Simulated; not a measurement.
## Single-point calculation of Ti₃O₄

System: Ti₃O₄ (7 atoms in the cell).
Method: DFT PBEsol, scalar-relativistic, plane waves, PAW, no spin polarisation.

The structure derives from a Materials Project entry. It belongs to a series of runs on one base structure; here: mode 11 (425.2 1/cm) frozen in, largest displacement -0.120 A. Figures and captions count atoms from 1; the log counts them from 0 in places.

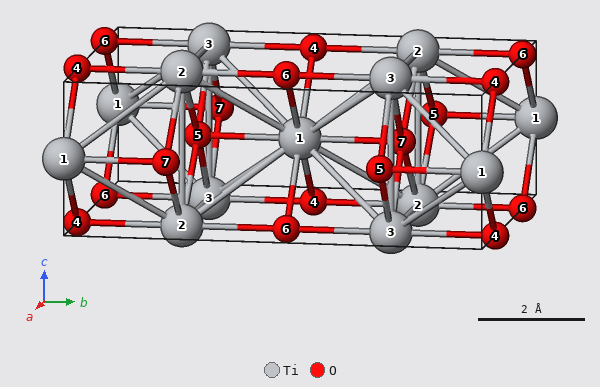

**Figure 1.** The structure as given in the input (ball-and-stick view of the cell 2 times as large as that of the calculation, set on its symmetry axes, seen slightly off an axis; atoms are numbered from 1 in the order of the input). An atom can appear more than once, as a periodic image. Near neighbours in the periodic cell (some may lie outside the picture): Ti has 6 O at 1.97 to 2.08 Å and 10 Ti at 2.90 to 2.97 Å; Ti has 6 O at 2.02 to 2.08 Å and 8 Ti at 2.90 to 2.97 Å; O has 4 Ti at 2.02 to 2.08 Å; O has 5 Ti at 1.97 to 2.08 Å.

Summary

| quantity | value |
| --- | --- |
| outcome | converged |
| space group (tolerance 0.01 Å) | Cmmm (65) |
| electrons treated | 60 |
| free energy | −9674.7762 eV |
| Fermi energy | 14.620 eV |
| gap on the k-point mesh | none (metallic) |
| pressure | 1.65 GPa |
| largest force (length of the vector) | 1.514 eV/Å |
| hardware | 2 threads of Intel Xeon @ 2.50GHz (Skylake/Cascade Lake), 189 GiB of memory available, shared host |
| wall time | 33 s (CPU time 64 s) |
| peak memory | 0.61 GiB |

Input file
```yaml
crystal:
  lattice:
    - [2.9128162305, -4.0303540204, 0.0]
    - [2.9128162305, 4.0303540204, 0.0]
    - [0.0, 0.0, 2.9690273776]
  atoms:
    - { symbol: Ti, position: [0.0, 0.0, 0.5] }
    - { symbol: Ti, position: [0.5, 0.0, 0.0] }
    - { symbol: Ti, position: [0.0, 0.5, 0.0] }
    - { symbol: O, position: [0.7506727973, 0.7506727973, 0.0] }
    - { symbol: O, position: [0.2439895255, 0.7560104745, 0.5] }
    - { symbol: O, position: [0.2493272027, 0.2493272027, 0.0] }
    - { symbol: O, position: [0.7560104745, 0.2439895255, 0.5] }
basis:
  ecutwfc: 420
kpoints:
  mp_grid: { grid: [8, 8, 14] }
hamiltonian:
  xc: pbesol
scf:
  occupations: { method: gaussian, width: 0.15 }
output:
  forces: true
  stress: true
  eigenvalues: true
  write_density: true
  write_potential: true
  elf: true
  volumetric_format: npy
```

Launch command:
```bash
dft run input.yaml --threads 2 --pin off --max-ram 5120MiB --backend cpu --events-out ev --progress --plain --runs-dir out
```

Log
```
Engine: dft, x86_64-unknown-linux-gnu
Pseudopotentials: kind: paw
Pseudopotential: Ti, paw, valence charge 12, recommended cutoff 420 eV (normal), Ti.paw
Pseudopotential: O, paw, valence charge 6, recommended cutoff 420 eV (normal), O.paw
Functional definition: PBEsol
  exchange = pbesol_x
  correlation = pbesol_c
Crystal: 7 atoms, lattice volume = 69.711 Å³
Basis set: ecut = 420 eV, 1341 PW (Γ), exchange–correlation on 72×72×40 points (8 copies of the dense FFT grid, shifted against one another)
Bands: 37, of which v1, the nominal top of the filled ones, is band 30 counted from 1 (29 counted from 0)
Symmetry: 8 space group operations
Space group: Cmmm (ITA 65), of the structure as read, at distance tolerance 4.1e-5 Å
k-points: 168 of 896
Non-local potential: Ti, projectors of the file, l = 0: 3, l = 1: 2, l = 2: 3, l = 3: 1
Non-local potential: O, projectors of the file, l = 0: 2, l = 1: 2, l = 2: 1
PAW form: soft (Blöchl's): semilocal exchange-correlation on the pseudo side does not see the compensation charge
PAW frozen core: Ti, regenerated for the run's functional, and the local potential with it (the file was generated under x = pbe(κ = 0.804, μ = 0.2195149727645171), c = pbe(β = 0.06672455060314922))
PAW frozen core: O, regenerated for the run's functional, and the local potential with it (the file was generated under x = pbe(κ = 0.804, μ = 0.2195149727645171), c = pbe(β = 0.06672455060314922))
PAW one-centre angular grid: Ti, 590 points (default); XC on 64 Gauss nodes
PAW one-centre angular grid: O, 110 points (default); XC on 64 Gauss nodes
Initial density: superposition of atomic densities (neutral atoms: chi_scale 0, normalization atom), corrected by the library's trained network
Initial wavefunctions: pseudopotential atomic-orbital guess
Functional: x = pbesol(κ = 0.804, μ = 0.12345679012345678), c = pbesol(β = 0.046)
SCF iter   1: F=—  HF=-9674.824645 eV  |F-HF|=—  |Δ(HF+E_count)|=         —  Δρ=1.80e-2  dr2=1.74e-1  ethr=1.77e-3  ⟨swp⟩=5.0  Hψ=23730  notcnv=0
preconditioner: auto → LDOS  [metal: Δε(μ)=0.003 eV  Ē_g=10.102 eV  σ=0.150 eV  W_gap=0.01  n_scr=26 (ndim 8)  ℏωp=26.7 eV  f_vac=0.038  D(μ)=3.26/eV (n_scr^D=30)  β→1.0]
SCF iter   2: F=—  HF=-9674.805535 eV  |F-HF|=—  |Δ(HF+E_count)|=   1.91e-2  Δρ=1.50e-2  dr2=9.92e-2  ethr=2.90e-4  ⟨swp⟩=3.0  Hψ=16168  notcnv=0  defer=202
SCF iter   3: F=—  HF=-9674.776125 eV  |F-HF|=—  |Δ(HF+E_count)|=   2.94e-2  Δρ=7.92e-4  dr2=2.86e-4  ethr=1.65e-4  ⟨swp⟩=2.0  Hψ=9998  notcnv=0  defer=202
SCF iter   4: F=—  HF=-9674.776220 eV  |F-HF|=—  |Δ(HF+E_count)|=   9.45e-5  Δρ=2.98e-4  dr2=4.10e-5  ethr=4.76e-7  ⟨swp⟩=2.3  Hψ=11057  notcnv=0  defer=202
SCF iter   5: F=—  HF=-9674.776206 eV  |F-HF|=—  |Δ(HF+E_count)|=   1.36e-5  Δρ=4.84e-5  dr2=1.41e-6  ethr=6.84e-8  ⟨swp⟩=2.2  Hψ=10605  notcnv=0  defer=200
SCF iter   6: F=-9674.776207 eV  HF=-9674.776207 eV  |F-HF|=2.43e-8  |Δ(HF+E_count)|=   7.03e-7  Δρ=1.44e-5  dr2=8.39e-8  ethr=1.67e-10  ⟨swp⟩=15.0  Hψ=48319  notcnv=0
SCF 1 converged in 6 iterations: F = -9674.776207 eV  dr2 = 8.39e-8
  greatest PAW one-centre occupation: 0.999 electrons in one spin orbital (limit 2), on the Ti atom at site 0 (counted from 0), in its partial waves of l = 0
SCF converged after 6 iterations
Free energy (F): -9674.776207 eV
Harris-Foulkes:  -9674.776207 eV  (|F-HF|=2.43e-8)
Internal energy: -9674.739025 eV  (E = F + TS)
E sigma→0 (E₀):  -9674.757616 eV
Entropy (-TS):   -0.037182 eV (-5.312 meV/atom)
Fermi energy:    14.619905 eV
--- Per-component energies (eV) ---
  E_band       = -407.118467
  E_kinetic    = 1529.095459
  E_local      = -3715.030654  (includes V_loc(G=0)·N_el)
  E_nonlocal   = 218.496013
  E_hartree    = 1479.845749
  E_xc         = -586.989160
  E_vxc        = -746.062476  (∫ρ·V_xc dr)
  E_paw        = -3676.672634  (= ΣΔE_a)
  E_vpaw       = -653.320615  (= ΣTr[D̂ρ^β])
  E_aug_tail   = 0.010139  (compensation charges beyond the density's cutoff)
  E_ewald      = -4924.053242
  E_core_change = 0.559305  (= ΣΔE_core)
  E_smearing   = -0.037182  (= −TS)
  E_closure    = -0.000000  (closes the sum)
  Σ components = -9674.776207   (vs F -9674.776207, Δ=0.00e0)
--- Forces (eV/Å), atoms counted from 1 ---
  atom   1  Ti     0.00000000     0.00000000     0.00000000
  atom   2  Ti    -0.00000000    -0.00000000     0.00000000
  atom   3  Ti     0.00000000    -0.00000000     0.00000000
  atom   4  O      0.63912873    -0.00000000    -0.00000000
  atom   5  O      0.00000000    -1.51430110    -0.00000000
  atom   6  O     -0.63912873     0.00000000     0.00000000
  atom   7  O      0.00000000     1.51430110     0.00000000
  max |Σ_I F_I| component: 4.44e-16 eV/Å
--- Stress (GPa, compression-positive) ---
       -2.859614       0.000000       0.000000
        0.000000       9.538433       0.000000
        0.000000       0.000000      -1.726177
  P = ⅓ Tr σ = 1.6509 GPa (16.509 kbar)
--- Band table (eV; the first three rows and the last of 168) ---
  k-point 0: bands = ["-43.2858", "-43.2153", "-43.0005", "-20.2760", "-20.0010", "-19.7059", "-19.5775", "-19.4577", "-19.4531", "-19.3136", "-19.2896", "-19.2734", "-6.9875", "-5.7102", "-5.4533", "-4.6232", "5.3771", "5.9849", "6.9888", "7.4881", "7.7772", "8.6103", "8.6989", "8.9941", "9.1308", "10.4217", "10.5699", "10.7232", "11.8978", "14.3046", "14.5629", "14.9264", "15.4631", "16.0054", "16.1527", "16.2070", "16.2480"]
  k-point 1: bands = ["-43.2828", "-43.2134", "-42.9995", "-20.2625", "-19.9908", "-19.7023", "-19.5983", "-19.4716", "-19.4551", "-19.3176", "-19.3147", "-19.2809", "-6.9375", "-5.6821", "-5.4849", "-4.6354", "5.4602", "6.0491", "7.0041", "7.5083", "7.7961", "8.5737", "8.6372", "8.8134", "9.0175", "10.3593", "10.3758", "10.7157", "12.1137", "14.3262", "14.5847", "15.0236", "15.6560", "16.1031", "16.1173", "16.1811", "16.2083"]
  k-point 2: bands = ["-43.2746", "-43.2083", "-42.9967", "-20.2233", "-19.9613", "-19.6923", "-19.6563", "-19.5232", "-19.4478", "-19.3844", "-19.3296", "-19.3032", "-6.7958", "-5.6042", "-5.5728", "-4.6697", "5.6984", "6.2351", "7.0446", "7.5645", "7.8525", "8.1564", "8.4882", "8.7074", "8.7253", "9.9042", "10.1863", "10.6628", "12.6413", "14.3940", "14.6483", "15.2631", "15.9089", "16.0392", "16.1764", "16.2611", "16.3857"]
  k-point 167: bands = ["-43.2239", "-43.1790", "-42.9818", "-20.1950", "-20.1532", "-19.8873", "-19.7416", "-19.6775", "-19.4243", "-19.3964", "-19.3816", "-19.3253", "-6.4683", "-5.4801", "-5.4052", "-4.6483", "5.2730", "6.0239", "7.1336", "7.3202", "7.3646", "7.4487", "8.7301", "9.2255", "9.4080", "9.6686", "9.6802", "9.7777", "12.4325", "12.5218", "15.7704", "16.2003", "16.2014", "16.4836", "16.6669", "16.8065", "16.8460"]
```

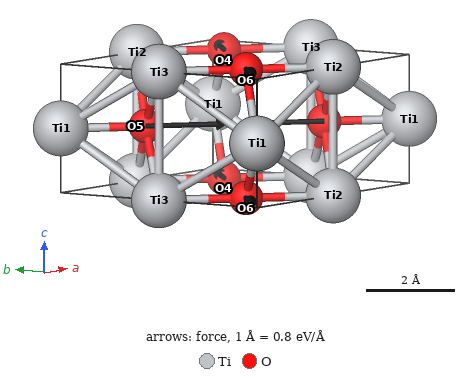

**Figure 2.** Forces on the atoms as black arrows (ball-and-stick view of the cell of the calculation, seen at an oblique angle; atoms are numbered from 1 in the order of the input). The largest act on O5, O7 (1.51 eV/Å); O4, O6 (0.64 eV/Å). The geometry is not a stationary point of this energy.

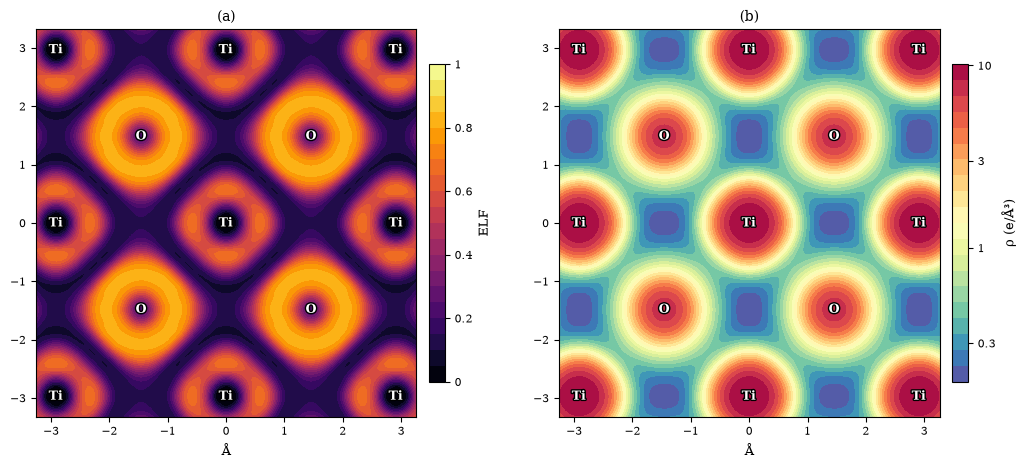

**Figure 3.** (a) ELF; (b) valence pseudo-density on the (010) plane of the conventional cell. Atoms in the plane: Ti and O. Ti–Ti (2.91 Å): ρ at the midpoint is about 0.19 e/Å³; the ELF is about 0.15 at the midpoint; no shared electron pair. Ti–O (2.08 Å): ρ is about 0.48 e/Å³ halfway; the ELF is about 0.10 at the midpoint; a polar contact without a shared pair, in a metal. Ti–Ti (2.97 Å): the density is about 0.18 e/Å³ at the midpoint; the ELF is about 0.10 at the midpoint; no shared electron pair. Away from the nuclei the density in this plane falls to 0.18 e/Å³ at its lowest. The strong features right at Ti lie inside the PAW spheres (semicore, d or f shells) and say nothing about bonding. The plotted fields are those of the smooth pseudo-waves, so they aren't physical inside the PAW spheres.

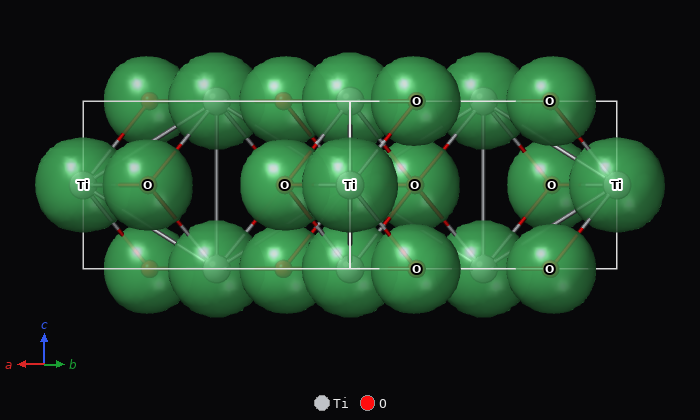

**Figure 4.** Isosurface of the valence electron density at 0.8 e/Å³ (green), seen along [110]. Sticks mark near contacts. The outline is the cell set on symmetry axes. At this value the density breaks into separate islands; it holds about 75 % of the electrons treated as valence (semicore included). It is pinched off along the Ti–O (1.97 Å), Ti–Ti (2.90 Å), Ti–O (2.02 Å) and Ti–O (2.08 Å) contacts. On the grid the lowest density along these lines, outside the cores, is 0.67 e/Å³ (Ti–O, 1.97 Å), 0.21 e/Å³ (Ti–Ti, 2.90 Å), 0.58 e/Å³ (Ti–O, 2.02 Å) and 0.52 e/Å³ (Ti–O, 2.08 Å).
